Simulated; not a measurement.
Consider GdCBr.

Input

```
crystal:
  lattice:
    - [3.54511161, -1.93163529, 0.0]
    - [3.54511161, 1.93163529, 0.0]
    - [-1.79887315, 0.0, 10.18413979]
  atoms:
    - { symbol: Br, position: [0.79970188, 0.79970188, 0.33109909] }
    - { symbol: Br, position: [0.20029812, 0.20029812, 0.66890091] }
    - { symbol: C, position: [0.08769033, 0.08769033, 0.0360961] }
    - { symbol: C, position: [0.91230967, 0.91230967, 0.9639039] }
    - { symbol: Gd, position: [0.40986294, 0.40986294, 0.14524752], spin: 7.41 }
    - { symbol: Gd, position: [0.59013706, 0.59013706, 0.85475248], spin: 7.41 }
basis:
  ecutwfc: 420
kpoints:
  mp_grid: { grid: [10, 10, 4] }
hamiltonian:
  xc: pbesol
scf:
  occupations: { method: gaussian, width: 0.05 }
  lower_state_search: "off"
output:
  forces: true
  stress: true
  eigenvalues: true
  populations: true
  hubbard: { sites: [{ species: Gd, l: f }] }
  write_density: true
  write_potential: true
  elf: true
  volumetric_format: npy
magnetization:
  spin_polarized: true
relax:
  adjacent_minimum: "off"
  f_tol: 0.005
  max_steps: 80
  cell: { stress_tol: 0.05 }
```

Command:

```sh
dft run input.yaml --threads 8 --pin off --max-ram 14336MiB --backend cpu --events-out ev --progress --plain --runs-dir out
```

Below, planes, directions and counts refer to the conventional cell (a = 6.99 Å, b = 3.80 Å, c = 10.24 Å, α = 90.00°, β = 99.46°, γ = 90.00°).

The fields are those of the run's last geometry, not of the input's.

Space group C2/m; a cell that goes back to a database of computed crystals (as listed there, or changed since), not necessarily the ambient phase; spin-polarised.

These are results of DFT PBEsol, scalar-relativistic, plane waves, PAW, not measurements.

Question: What will maps of the valence pseudo-density, electron localisation function and spin density show?

Answer: C–C (1.33 Å): ρ is about 2.3 e/Å³ halfway; the ELF peaks at about 0.90 between the atoms.
Gd–C (2.35 Å): ρ is about 0.51 e/Å³ halfway; the ELF peaks at about 0.90 in the valence shell of C, 0.7 Å from its nucleus, and drops to about 0.20 between the two atoms (no localised pair shows between them).
Gd–Br (3.02 Å): ρ at the midpoint is about 0.2 e/Å³; the ELF is about 0.20 at the midpoint (no localised pair shows between them).
The largest spin moments sit on Gd: +6.8 μB (×4) in one cell of 12 atoms: parallel moments (a ferromagnetic arrangement) in this solution. The cell of the calculation (6 atoms) carries 13.8 μB of net spin moment.

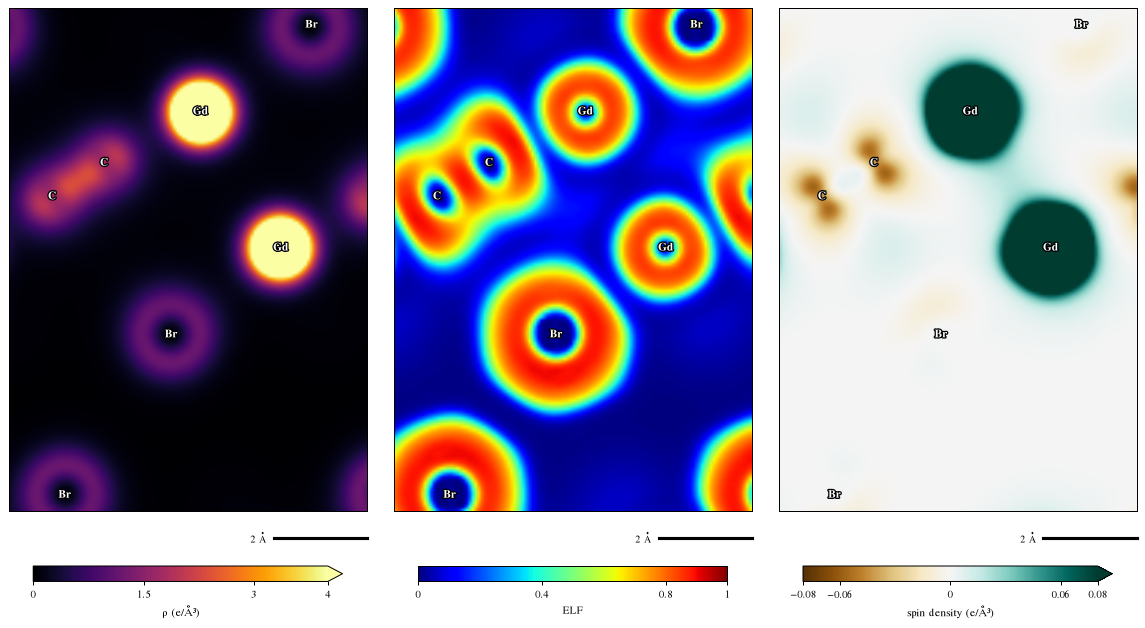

Computed valence pseudo-density, electron localisation function and spin density on the (010) plane of the conventional cell, in this order. 

The density is the valence pseudo-density of a PAW calculation; it isn't the true density close to the nuclei.

Cost: the PBEsol cell relaxation behind this (6 atoms in its input) took 2 min (wall time) on 8 threads of Arm Neoverse V2, with a peak memory of 1.3 GiB. The host was shared, so the time is rough. The program was a development build.
